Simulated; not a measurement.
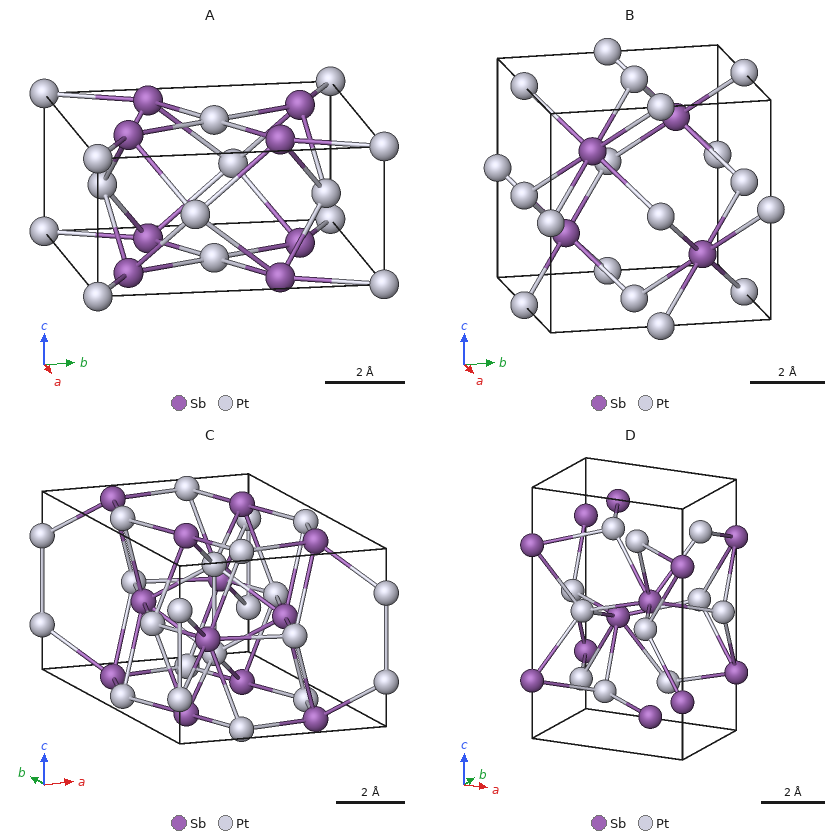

Four structures of Sb2Pt3, each relaxed to rest (conventional cells in solid outline, small ones repeated, each panel with its own scale). Method: DFT PBE, scalar-relativistic, plane waves, PAW, without spin polarisation.

What are the structures shown?

A: 10 atoms a cell on a primitive tetragonal lattice, P4/mbm; B: 10 atoms a cell on a primitive cubic lattice, Pn-3m; C: 20 atoms a cell on a body-centred orthorhombic lattice, Ibam; D: 15 atoms a cell on a rhombohedral (trigonal R) lattice, R32.

Rank them by energy, lowest first.

C, then D (+9 meV/atom), B (+279 meV/atom) and A (+365 meV/atom), energies at zero smearing.

Collect the results in a table.

| panel | structure | E − E(lowest) (meV/atom) | volume (Å³/atom) | gap (eV) |
| --- | --- | --- | --- | --- |
| C | Ibam | 0 | 19.7 | metal |
| D | R32 | 9 | 21.6 | metal |
| B | Pn-3m | 279 | 23.3 | metal |
| A | P4/mbm | 365 | 19.8 | metal |

Some of these may be structure types tried for this composition rather than known phases, and the most stable form need not be among them. Gaps are taken on the k-mesh or band path of each run.

Time and hardware: 4 timed runs behind this (PBE cell relaxation; inputs of 5 to 10 atoms) needed 2 to 9.4 min of wall time each, on 1 to 4 threads of Arm Neoverse V1 or Arm Neoverse V2 (where recorded). Some hosts were shared, so the times are rough. The program was a development build.
